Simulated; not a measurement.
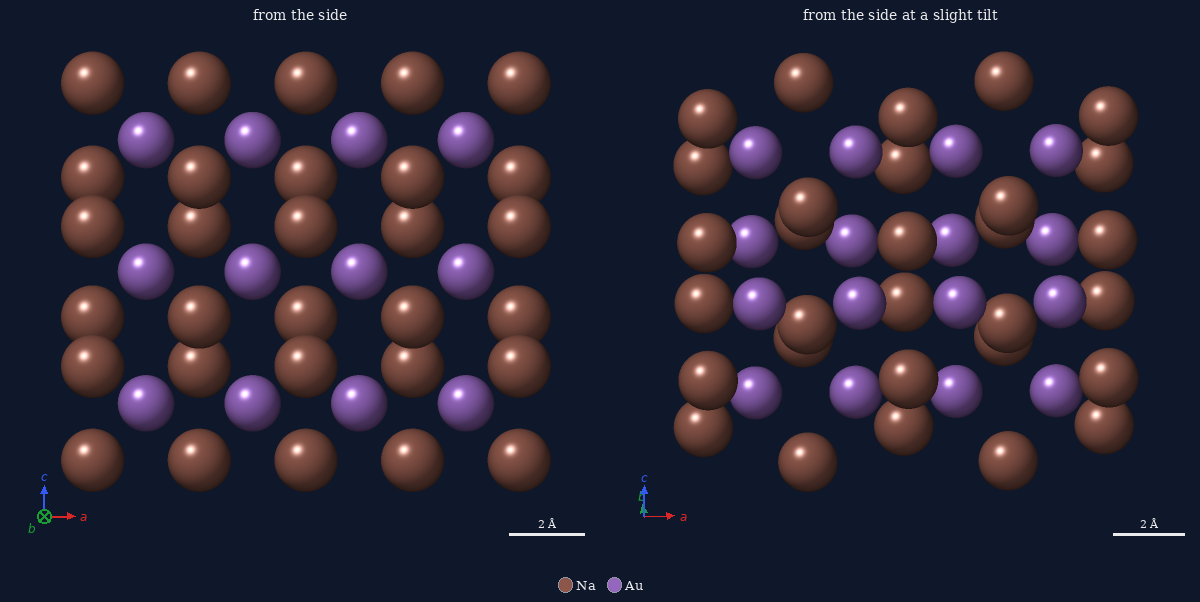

A spheres-only picture of a periodic slab, seen from the side and from the side at a slight tilt. The surface normal points up in side views; the vacuum is left out. 2×1 cells are drawn in the plane, with atoms at the edges repeated.

The cell holds 12 Na, 6 Au. The slab was cut from bulk Na2Au (I4/mcm).

> What is exposed at the top and at the bottom?

The top face ends in Na, the bottom face in Na. The two faces are alike.

> Estimate the thickness.

About 10 Å from the lowest to the highest atom.

> Count the planes and say what each contains, starting at the top.

Nine planes: Na / Au / Na / Na / Au / Na / Na / Au / Na.

> On which plane does the slab lie?

(1 0 0).

Electronic-structure method: unnamed code, DFT PBE, scalar-relativistic, plane waves, PAW. Parameters: a kinetic-energy cutoff of 420 eV, k-grid 6×5×1, Gaussian smearing of 0.1 eV, no spin polarisation.

> How much energy takes an electron from the Fermi level to the vacuum on each side?

2.51 eV on both faces.

The model was built from a structure based on an entry of the Crystallography Open Database, from which, or from its relaxed cell, a slab was cut. The atoms were relaxed in a fixed cell with DFT PBE, scalar-relativistic, plane waves, PAW.

The PBE relaxation behind this (18 atoms in its input) needed 4.4 min of wall time on 4 threads of Arm Neoverse V1, with a peak memory of 3.3 GiB. The command was `dft run input.yaml --threads 4 --pin off --max-ram 10240MiB --backend cpu --events-out ev --progress --plain --runs-dir out`. The host was shared, so the time is rough. The program was a development build.
